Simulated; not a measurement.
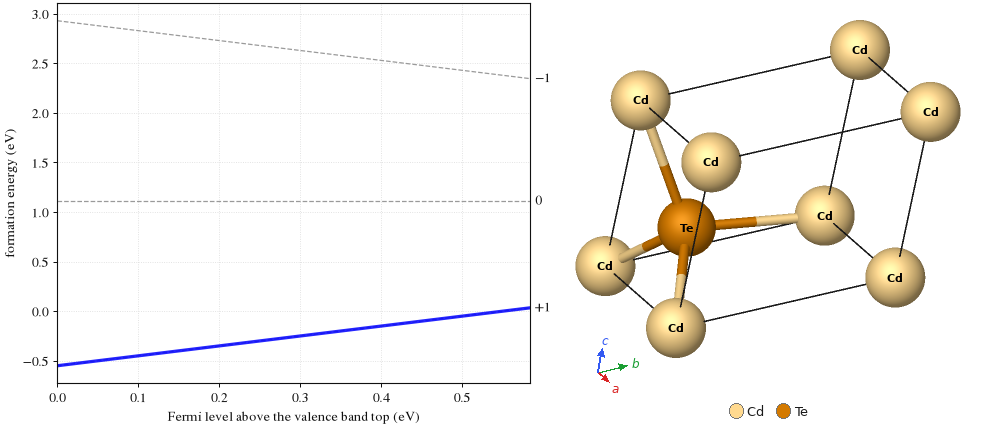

**Figure.** Formation energy of each charge state against the Fermi level for substitution (removed Te, added I) in CdTe. The thick line follows the lowest charge state; the axis spans the host's computed gap. The cell is drawn beside the plot.

Of the charges run, +1 is the lowest at every Fermi level in the gap, so no transition level between them lies inside it. Of the charges run, the lowest is +1 at the valence band top, +1 at mid-gap and +1 at the conduction band bottom, 0.58 eV higher. With the Fermi level at mid-gap the formation energy is −0.3 eV against the elements' standard states.

Method: charge states of a point defect in a periodic supercell, each relaxed, energies over the elements' standard states with the Fermi level at the host's valence band top, point-charge and potential alignment terms added, no band filling term, levels over that top; plane waves with PAW datasets; energies extrapolated to zero smearing. Level: PBE, allowed.

| setting | value |
| --- | --- |
| host atoms in supercell | 32 |
| wave cutoff | 420 eV |
| k mesh | 2×2×2 |
| occupations | Gaussian |
| smearing width | 0.01 eV |
| k shift | (0.5, 0.5, 0.5) (mesh steps) |
| start displacement | 0.05 Å |
| defect kind | substitution |
| removed element | Te |
| added element | I |
| defect place | (0.25, 0.25, 0.25) (fraction of the host cell vector) |
| host gap | 0.584 eV |
| static dielectric xx yy zz | (12.6, 12.6, 12.6) |

Cell as given: a = 4.680 Å, b = 4.680 Å, c = 4.680 Å, α = 60.00°, β = 60.00°, γ = 60.00°; 2 atoms.

Caveats: a crossing between the sampled k points may be missed; charged cell in a neutralising background; coarse k mesh; potential alignment in doubt; random start near the defect, other minima possible; small supercell.

Wall time of the runs with 32 atoms in the input: PBE single point, 12 s on 4 threads of Intel Xeon 6975P-C (Granite Rapids); PBE relaxation (3 runs), 4.3 to 17 min each on 4 threads of Arm Neoverse V2. Launch command: `dft run input.yaml --threads 4 --pin off --max-ram 10240MiB --backend cpu --events-out ev --progress --plain --runs-dir out`. This isn't a like-for-like benchmark. The machines were shared, so the times are rough. The program was a development build.
